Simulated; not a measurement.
Run report: Ga15P16C (charge +1), geometry relaxation (part 2 of 2)

The same run, continued: Ga15P16C (defect cell, 32 atoms in the cell, total charge +1); DFT PBEsol, scalar-relativistic, plane waves, PAW, no spin polarisation; cutoff 420 eV, 2×2×2 k-mesh, Gaussian smearing of 0.02 eV. The structure derives from a Materials Project entry. It belongs to a series of runs on one base structure; here: C_Ga, charge +1, atoms relaxed at the host's cell.

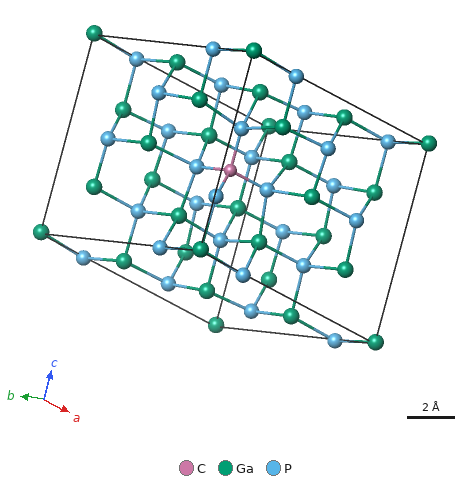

*The geometry at step 3 of the log (ball-and-stick view of the cell of the calculation, seen at an oblique angle).*

Output, continued
```
  k-point 1: bands = ["-7.8376", "-7.7561", "-7.7561", "-7.7504", "-7.7446", "-7.7400", "-7.7400", "-7.7380", "-7.7236", "-7.7200", "-7.7189", "-7.7189", "-7.6894", "-7.6757", "-7.6757", "-7.6636", "-7.6397", "-7.6397", "-7.6312", "-7.6302", "-7.6302", "-7.6278", "-7.6257", "-7.6256", "-7.6253", "-7.6253", "-7.6245", "-7.6218", "-7.6218", "-7.6198", "-7.6191", "-7.6183", "-7.6183", "-7.6170", "-7.6100", "-7.6100", "-7.6074", "-7.6067", "-7.6023", "-7.6023",
      "-7.6017", "-7.5952", "-7.5945", "-7.5945", "-7.5916", "-7.5867", "-7.5850", "-7.5800", "-7.5751", "-7.5745", "-7.5745", "-7.5689", "-7.5688", "-7.5639", "-7.5620", "-7.5620", "-7.5608", "-7.5599", "-7.5588", "-7.5576", "-7.5576", "-7.5566", "-7.5566", "-7.5543", "-7.5513", "-7.5483", "-7.5468", "-7.5441", "-7.5440", "-7.5440", "-7.5436", "-7.5365", "-7.5359", "-7.5359", "-7.5272", "-7.2445", "-5.0663", "-4.3689", "-4.3689", "-4.2278",
      "-3.9547", "-3.7462", "-3.7462", "-3.6891", "-3.4891", "-3.1764", "-3.0503", "-3.0503", "-2.8579", "-2.6387", "-2.6387", "-1.3933", "0.3053", "0.3344", "0.3433", "0.3433", "0.5161", "0.7332", "0.8046", "0.8496", "0.8496", "1.1324", "1.8982", "1.8982", "2.1101", "2.3414", "2.6456", "2.8008", "2.8008", "3.0483", "3.1706", "3.4738", "3.4738", "3.7233", "4.0759", "4.0841", "4.0841", "4.3525", "4.5453", "4.5453",
      "4.5474", "4.6068", "4.6068", "4.6204", "4.7151", "4.7151", "4.7321", "4.7347", "5.0881", "5.3767", "5.3767", "5.4895", "5.5263", "5.7735", "5.7735", "5.8106", "5.9080", "6.2352", "6.2352", "8.1733", "8.3248", "8.8690", "9.0868", "9.0868", "9.2593", "9.4059", "9.4785", "9.4785", "9.4902", "9.7736", "9.9569", "10.0044", "10.0306", "10.0306", "10.0587", "10.1788", "10.1788", "10.3766", "10.5322", "10.5548",
      "10.5548", "10.7858", "10.9493", "11.1410", "11.3349", "11.3349", "11.4890", "11.4890", "11.5298", "11.7927", "11.8237"]
--- Relaxed structure (4 steps of the walk, 4 accepted, 0 SCFs on fresh bases) ---
  F+E_penalty+E_count = -68251.93434819 eV   max|allowed force component| = 1.558e-2 eV/Å
  atoms:
    - { symbol: C, position: [0.25, 0.25, 0.5] }
    - { symbol: Ga, position: [0.0012164048172998926, 0.48946287967256497, 0.49999999999999994] }
    - { symbol: Ga, position: [0.0012164048172998432, 0.2500000000000001, 0.7394628796725651] }
    - { symbol: Ga, position: [0.75, 0.75, 0.5] }
    - { symbol: Ga, position: [0.7382464748552653, 0.4987835951827001, 0.7487835951827002] }
    - { symbol: Ga, position: [0.75, 0.25, 0.0] }
    - { symbol: Ga, position: [0.48946287967256497, 0.0012164048172998926, 0.49999999999999994] }
    - { symbol: Ga, position: [0.4987835951827001, 0.7382464748552653, 0.7487835951827002] }
    - { symbol: Ga, position: [0.4987835951827001, 0.4987835951827001, -0.011753525144734881] }
    - { symbol: Ga, position: [0.48946287967256497, 0.24999999999999997, 0.25121640481729984] }
    - { symbol: Ga, position: [0.2500000000000001, 0.0012164048172998432, 0.7394628796725651] }
    - { symbol: Ga, position: [0.25, 0.75, 0.0] }
    - { symbol: Ga, position: [0.24999999999999997, 0.48946287967256497, 0.25121640481729984] }
    - { symbol: Ga, position: [0.01053712032743501, 0.01053712032743501, 0.011753525144734881] }
    - { symbol: Ga, position: [0.010537120327435007, 0.7617535251447347, 0.2605371203274349] }
    - { symbol: Ga, position: [0.7617535251447347, 0.010537120327435007, 0.2605371203274349] }
    - { symbol: P, position: [0.039709325996899594, 0.039709325996899594, 0.2897093259968996] }
    - { symbol: P, position: [0.7443267043358732, 0.25, 0.2517506799957404] }
    - { symbol: P, position: [0.7443267043358731, 0.0017506799957403701, 0.49999999999999994] }
    - { symbol: P, position: [0.49824932000425964, 0.49824932000425964, 0.24257602434013267] }
    - { symbol: P, position: [0.4602906740031003, 0.25, 0.5] }
    - { symbol: P, position: [0.4982493200042596, -0.0074239756598673545, 0.7482493200042596] }
    - { symbol: P, position: [0.25, 0.7443267043358732, 0.2517506799957404] }
    - { symbol: P, position: [0.25, 0.4602906740031003, 0.5] }
    - { symbol: P, position: [0.25, 0.25, 0.7102906740031003] }
    - { symbol: P, position: [0.25, 0.0017506799957404118, -0.005673295664126943] }
    - { symbol: P, position: [0.0017506799957403701, 0.7443267043358731, 0.49999999999999994] }
    - { symbol: P, position: [-0.0074239756598673545, 0.4982493200042596, 0.7482493200042596] }
    - { symbol: P, position: [0.0017506799957404118, 0.25, -0.005673295664126943] }
    - { symbol: P, position: [0.7556732956641268, 0.7556732956641268, 0.7574239756598673] }
    - { symbol: P, position: [0.7556732956641267, 0.5074239756598671, 0.005673295664126943] }
    - { symbol: P, position: [0.5074239756598671, 0.7556732956641267, 0.005673295664126943] }
```

Trajectory as extended XYZ (Å, eV, eV/Å), 4 frames, from step=1 to step=4
```
32
Lattice="-5.4384 5.4384 -5.4384 -5.4384 -5.4384 5.4384 5.4384 5.4384 5.4384" Properties=species:S:1:pos:R:3:forces:R:3 step=1 energy=-68251.89656
C     0.0000    2.7192    2.7192    0.0000   0.0000   0.0000
Ga    0.0310    0.0648    5.3736    0.1544  -0.0710   0.0710
Ga    2.6544    2.6882    5.3736    0.0710  -0.1544   0.0710
Ga   -5.4384    2.7192    2.7192    0.0000   0.0000   0.0000
Ga   -2.6544    5.3736    2.7502   -0.0710   0.0710   0.1544
Ga   -5.4384    2.7192   -2.7192    0.0000   0.0000   0.0000
Ga    0.0310    5.3736    0.0648    0.1544   0.0710  -0.0710
Ga   -2.6544    2.7502    5.3736   -0.0710   0.1544   0.0710
Ga   -5.4695   -0.0648   -0.0648   -0.1544   0.0710   0.0710
Ga   -2.6544    2.6882    0.0648   -0.0710  -0.1544  -0.0710
Ga    2.6544    5.3736    2.6882    0.0710   0.0710  -0.1544
Ga   -5.4384   -2.7192    2.7192    0.0000   0.0000   0.0000
Ga   -2.6544    0.0648    2.6882   -0.0710  -0.0710  -0.1544
Ga   -0.0310    0.0648    0.0648   -0.1544  -0.0710  -0.0710
Ga   -2.7841   -2.6882    5.5033    0.0710   0.1544  -0.0710
Ga   -2.7841    5.5033   -2.6882    0.0710  -0.0710   0.1544
P     1.1603    1.5589    1.5589   -0.2080   0.2080   0.2080
P    -4.0434    4.0610   -1.3241    0.0112   0.0789   0.0112
P    -1.3418    6.7626   -1.3241   -0.0789  -0.0112   0.0112
P    -4.0967    1.3241    1.3241    0.0789  -0.0112  -0.0112
P    -1.1603    3.8795    1.5589    0.2080  -0.2080   0.2080
P     1.3951    6.8159    1.3241    0.0112  -0.0789  -0.0112
P    -4.0434   -1.3241    4.0610    0.0112   0.0112   0.0789
P    -1.1603    1.5589    3.8795    0.2080   0.2080  -0.2080
P     1.1603    3.8795    3.8795   -0.2080  -0.2080  -0.2080
P    -1.3951    1.3241   -1.3774   -0.0112  -0.0112   0.0789
P    -1.3418   -1.3241    6.7626   -0.0789   0.0112  -0.0112
P     1.3951    1.3241    6.8159    0.0112  -0.0112  -0.0789
P    -1.3951   -1.3774    1.3241   -0.0112   0.0789  -0.0112
P    -4.0967    4.1143    4.1143    0.0789   0.0112   0.0112
P    -6.8335    1.3774   -1.3241   -0.0112  -0.0789   0.0112
P    -6.8335   -1.3241    1.3774   -0.0112   0.0112  -0.0789
32
Lattice="-5.4384 5.4384 -5.4384 -5.4384 -5.4384 5.4384 5.4384 5.4384 5.4384" Properties=species:S:1:pos:R:3:forces:R:3 step=2 energy=-68251.92634
C     0.0000    2.7192    2.7192    0.0000   0.0000   0.0000
Ga    0.0460    0.0637    5.3747    0.0516  -0.0258   0.0258
Ga    2.6555    2.6732    5.3747    0.0258  -0.0516   0.0258
Ga   -5.4384    2.7192    2.7192    0.0000   0.0000   0.0000
Ga   -2.6555    5.3747    2.7652   -0.0258   0.0258   0.0516
Ga   -5.4384    2.7192   -2.7192    0.0000   0.0000   0.0000
Ga    0.0460    5.3747    0.0637    0.0516   0.0258  -0.0258
Ga   -2.6555    2.7652    5.3747   -0.0258   0.0516   0.0258
Ga   -5.4844   -0.0637   -0.0637   -0.0516   0.0258   0.0258
Ga   -2.6555    2.6732    0.0637   -0.0258  -0.0516  -0.0258
Ga    2.6555    5.3747    2.6732    0.0258   0.0258  -0.0516
Ga   -5.4384   -2.7192    2.7192    0.0000   0.0000   0.0000
Ga   -2.6555    0.0637    2.6732   -0.0258  -0.0258  -0.0516
Ga   -0.0460    0.0637    0.0637   -0.0516  -0.0258  -0.0258
Ga   -2.7830   -2.6732    5.5022    0.0258   0.0516  -0.0258
Ga   -2.7830    5.5022   -2.6732    0.0258  -0.0258   0.0516
P     1.1538    1.5654    1.5654   -0.1205   0.1205   0.1205
P    -4.0392    4.0564   -1.3199   -0.0023   0.0382  -0.0023
P    -1.3372    6.7584   -1.3199   -0.0382   0.0023  -0.0023
P    -4.1012    1.3199    1.3199    0.0382   0.0023   0.0023
P    -1.1538    3.8731    1.5654    0.1205  -0.1205   0.1205
P     1.3993    6.8205    1.3199   -0.0023  -0.0382   0.0023
P    -4.0392   -1.3199    4.0564   -0.0023  -0.0023   0.0382
P    -1.1538    1.5654    3.8731    0.1205   0.1205  -0.1205
P     1.1538    3.8731    3.8731   -0.1205  -0.1205  -0.1205
P    -1.3993    1.3199   -1.3820    0.0023   0.0023   0.0382
P    -1.3372   -1.3199    6.7584   -0.0382  -0.0023   0.0023
P     1.3993    1.3199    6.8205   -0.0023   0.0023  -0.0382
P    -1.3993   -1.3820    1.3199    0.0023   0.0382   0.0023
P    -4.1012    4.1185    4.1185    0.0382  -0.0023  -0.0023
P    -6.8377    1.3820   -1.3199    0.0023  -0.0382  -0.0023
P    -6.8377   -1.3199    1.3820    0.0023  -0.0023  -0.0382
32
Lattice="-5.4384 5.4384 -5.4384 -5.4384 -5.4384 5.4384 5.4384 5.4384 5.4384" Properties=species:S:1:pos:R:3:forces:R:3 step=3 energy=-68251.93435
C     0.0000    2.7192    2.7192    0.0000   0.0000   0.0000
Ga    0.0507    0.0639    5.3745   -0.0027  -0.0010   0.0010
Ga    2.6553    2.6685    5.3745    0.0010   0.0027   0.0010
Ga   -5.4384    2.7192    2.7192    0.0000   0.0000   0.0000
Ga   -2.6553    5.3745    2.7699   -0.0010   0.0010  -0.0027
Ga   -5.4384    2.7192   -2.7192    0.0000   0.0000   0.0000
Ga    0.0507    5.3745    0.0639   -0.0027   0.0010  -0.0010
Ga   -2.6553    2.7699    5.3745   -0.0010  -0.0027   0.0010
Ga   -5.4891   -0.0639   -0.0639    0.0027   0.0010   0.0010
Ga   -2.6553    2.6685    0.0639   -0.0010   0.0027  -0.0010
Ga    2.6553    5.3745    2.6685    0.0010   0.0010   0.0027
Ga   -5.4384   -2.7192    2.7192    0.0000   0.0000   0.0000
Ga   -2.6553    0.0639    2.6685   -0.0010  -0.0010   0.0027
Ga   -0.0507    0.0639    0.0639    0.0027  -0.0010  -0.0010
Ga   -2.7831   -2.6685    5.5024    0.0010  -0.0027  -0.0010
Ga   -2.7831    5.5024   -2.6685    0.0010  -0.0010  -0.0027
P     1.1437    1.5756    1.5756    0.0156  -0.0156  -0.0156
P    -4.0385    4.0575   -1.3192    0.0070  -0.0117   0.0070
P    -1.3383    6.7577   -1.3192    0.0117  -0.0070   0.0070
P    -4.1002    1.3192    1.3192   -0.0117  -0.0070  -0.0070
P    -1.1437    3.8629    1.5756   -0.0156   0.0156  -0.0156
P     1.4000    6.8194    1.3192    0.0070   0.0117  -0.0070
P    -4.0385   -1.3192    4.0575    0.0070   0.0070  -0.0117
P    -1.1437    1.5756    3.8629   -0.0156  -0.0156   0.0156
P     1.1437    3.8629    3.8629    0.0156   0.0156   0.0156
P    -1.4000    1.3192   -1.3809   -0.0070  -0.0070  -0.0117
P    -1.3383   -1.3192    6.7577    0.0117   0.0070  -0.0070
P     1.4000    1.3192    6.8194    0.0070  -0.0070   0.0117
P    -1.4000   -1.3809    1.3192   -0.0070  -0.0117  -0.0070
P    -4.1002    4.1192    4.1192   -0.0117   0.0070   0.0070
P    -6.8384    1.3809   -1.3192   -0.0070   0.0117   0.0070
P    -6.8384   -1.3192    1.3809   -0.0070   0.0070   0.0117
32
Lattice="-5.4384 5.4384 -5.4384 -5.4384 -5.4384 5.4384 5.4384 5.4384 5.4384" Properties=species:S:1:pos:R:3:forces:R:3 step=4 energy=-68251.93435
C     0.0000    2.7192    2.7192    0.0000   0.0000   0.0000
Ga    0.0507    0.0639    5.3745   -0.0027  -0.0010   0.0010
Ga    2.6553    2.6685    5.3745    0.0010   0.0027   0.0010
Ga   -5.4384    2.7192    2.7192    0.0000   0.0000   0.0000
Ga   -2.6553    5.3745    2.7699   -0.0010   0.0010  -0.0027
Ga   -5.4384    2.7192   -2.7192    0.0000   0.0000   0.0000
Ga    0.0507    5.3745    0.0639   -0.0027   0.0010  -0.0010
Ga   -2.6553    2.7699    5.3745   -0.0010  -0.0027   0.0010
Ga   -5.4891   -0.0639   -0.0639    0.0027   0.0010   0.0010
Ga   -2.6553    2.6685    0.0639   -0.0010   0.0027  -0.0010
Ga    2.6553    5.3745    2.6685    0.0010   0.0010   0.0027
Ga   -5.4384   -2.7192    2.7192    0.0000   0.0000   0.0000
Ga   -2.6553    0.0639    2.6685   -0.0010  -0.0010   0.0027
Ga   -0.0507    0.0639    0.0639    0.0027  -0.0010  -0.0010
Ga   -2.7831   -2.6685    5.5024    0.0010  -0.0027  -0.0010
Ga   -2.7831    5.5024   -2.6685    0.0010  -0.0010  -0.0027
P     1.1437    1.5756    1.5756    0.0156  -0.0156  -0.0156
P    -4.0385    4.0575   -1.3192    0.0070  -0.0117   0.0070
P    -1.3383    6.7577   -1.3192    0.0117  -0.0070   0.0070
P    -4.1002    1.3192    1.3192   -0.0117  -0.0070  -0.0070
P    -1.1437    3.8629    1.5756   -0.0156   0.0156  -0.0156
P     1.4000    6.8194    1.3192    0.0070   0.0117  -0.0070
P    -4.0385   -1.3192    4.0575    0.0070   0.0070  -0.0117
P    -1.1437    1.5756    3.8629   -0.0156  -0.0156   0.0156
P     1.1437    3.8629    3.8629    0.0156   0.0156   0.0156
P    -1.4000    1.3192   -1.3809   -0.0070  -0.0070  -0.0117
P    -1.3383   -1.3192    6.7577    0.0117   0.0070  -0.0070
P     1.4000    1.3192    6.8194    0.0070  -0.0070   0.0117
P    -1.4000   -1.3809    1.3192   -0.0070  -0.0117  -0.0070
P    -4.1002    4.1192    4.1192   -0.0117   0.0070   0.0070
P    -6.8384    1.3809   -1.3192   -0.0070   0.0117   0.0070
P    -6.8384   -1.3192    1.3809   -0.0070   0.0070   0.0117
```

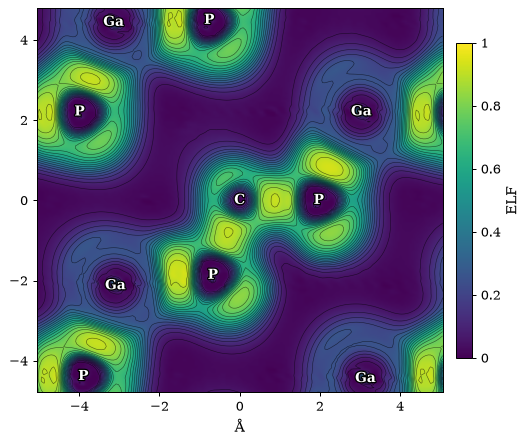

*ELF on the (011̄) plane of the calculation cell.*

Atoms in the plane: C, Ga and P. P–C (1.98 Å): the ELF peaks at about 0.90 between the atoms, as expected for localised, shared-pair bonding. Ga–P (2.39 Å): the ELF is about 0.75 at the midpoint. Ga–P (2.45 Å): the ELF is about 0.75 at the midpoint. In a PAW calculation such maps are meaningful between the atoms, not at the nuclei.

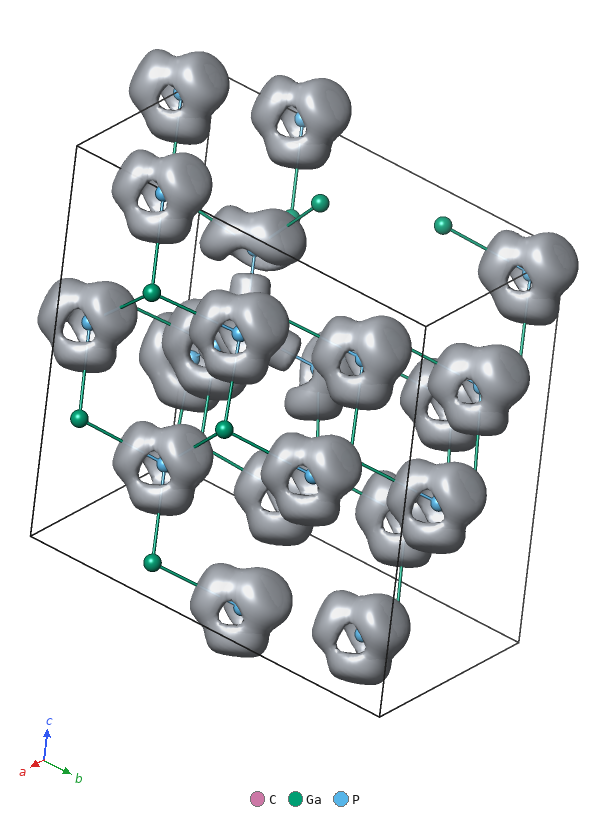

*Isosurface of the electron localisation function at 0.75 (grey), seen slightly off an axis. Only the valence region is drawn (cores and ρ < 0.01 e/Å³ removed). Sticks mark near contacts. The outline is the calculation cell.*

Along the contacts the grid gives the following. P–C (1.98 Å): the ELF peaks at about 0.90 between the atoms (localised, shared-pair bonding). Ga–P (2.34 Å): the ELF is about 0.75 at the midpoint.

The run was set up as follows.

Input file
```yaml
crystal:
  lattice:
    - [-5.4384489115, 5.4384489115, -5.4384489115]
    - [-5.4384489115, -5.4384489115, 5.4384489115]
    - [5.4384489115, 5.4384489115, 5.4384489115]
  atoms:
    - { symbol: C, position: [0.25, 0.25, 0.5] }
    - { symbol: Ga, position: [0.0031107948, 0.4911867808, 0.5] }
    - { symbol: Ga, position: [0.0031107948, 0.25, 0.7411867808] }
    - { symbol: Ga, position: [0.75, 0.75, 0.5] }
    - { symbol: Ga, position: [0.738075986, 0.4968892052, 0.7468892052] }
    - { symbol: Ga, position: [0.75, 0.25, 0.0] }
    - { symbol: Ga, position: [0.4911867808, 0.0031107948, 0.5] }
    - { symbol: Ga, position: [0.4968892052, 0.738075986, 0.7468892052] }
    - { symbol: Ga, position: [0.4968892052, 0.4968892052, -0.011924014] }
    - { symbol: Ga, position: [0.4911867808, 0.25, 0.2531107948] }
    - { symbol: Ga, position: [0.25, 0.0031107948, 0.7411867808] }
    - { symbol: Ga, position: [0.25, 0.75, 0.0] }
    - { symbol: Ga, position: [0.25, 0.4911867808, 0.2531107948] }
    - { symbol: Ga, position: [0.0088132192, 0.0088132192, 0.011924014] }
    - { symbol: Ga, position: [0.0088132192, 0.761924014, 0.2588132192] }
    - { symbol: Ga, position: [0.761924014, 0.0088132192, 0.2588132192] }
    - { symbol: P, position: [0.0366479249, 0.0366479249, 0.2866479249] }
    - { symbol: P, position: [0.745098997, 0.25, 0.2516234786] }
    - { symbol: P, position: [0.745098997, 0.0016234786, 0.5] }
    - { symbol: P, position: [0.4983765214, 0.4983765214, 0.2434755184] }
    - { symbol: P, position: [0.4633520751, 0.25, 0.5] }
    - { symbol: P, position: [0.4983765214, -0.0065244816, 0.7483765214] }
    - { symbol: P, position: [0.25, 0.745098997, 0.2516234786] }
    - { symbol: P, position: [0.25, 0.4633520751, 0.5] }
    - { symbol: P, position: [0.25, 0.25, 0.7133520751] }
    - { symbol: P, position: [0.25, 0.0016234786, -0.004901003] }
    - { symbol: P, position: [0.0016234786, 0.745098997, 0.5] }
    - { symbol: P, position: [-0.0065244816, 0.4983765214, 0.7483765214] }
    - { symbol: P, position: [0.0016234786, 0.25, -0.004901003] }
    - { symbol: P, position: [0.754901003, 0.754901003, 0.7565244816] }
    - { symbol: P, position: [0.754901003, 0.5065244816, 0.004901003] }
    - { symbol: P, position: [0.5065244816, 0.754901003, 0.004901003] }
  host:
    lattice:
      - [0.0, 2.7192244558, 2.7192244558]
      - [2.7192244558, 0.0, 2.7192244558]
      - [2.7192244558, 2.7192244558, 0.0]
    atoms:
      - { symbol: Ga, position: [0.0, 0.0, 0.0] }
      - { symbol: P, position: [0.25, 0.25, 0.25] }
total_charge: 1
basis:
  ecutwfc: 420
  xc_grid: 2
kpoints:
  mp_grid: { grid: [2, 2, 2], shift: [0.5, 0.5, 0.5] }
hamiltonian:
  xc: pbesol
scf:
  occupations: { method: gaussian, width: 0.02 }
output:
  forces: true
  stress: false
  eigenvalues: true
  charged_corrections:
    defect_position: [0.25, 0.25, 0.5]
    epsilon: [[12.621, 0.0, 0.0], [0.0, 12.621, 0.0], [0.0, 0.0, 12.621]]
  write_density: true
  write_potential: true
  elf: true
  volumetric_format: npy
relax:
  adjacent_minimum: "off"
  f_tol: 0.03
  max_steps: 40
```

Run as:
```bash
dft run input.yaml --threads 8 --pin off --max-ram 16384MiB --backend cpu --events-out ev --progress --plain --runs-dir out
```

Summary

```tsv
quantity	value
outcome	converged
electrons treated	278
free energy	−68251.9343 eV
Fermi energy	7.069 eV
gap on the k-point mesh	1.47 eV
final volume	643.41 Å³
largest force (length of the vector) at the end	0.027 eV/Å
hardware	8 threads of AMD EPYC (Zen 3), 24 GiB of memory available, shared host
wall time	22 s (CPU time 2.7 min)
peak memory	1.5 GiB
```

Remarks

The cell is charged and computed with a neutralising background, so its energy and pressure depend on the cell and aren't those of a real crystal.
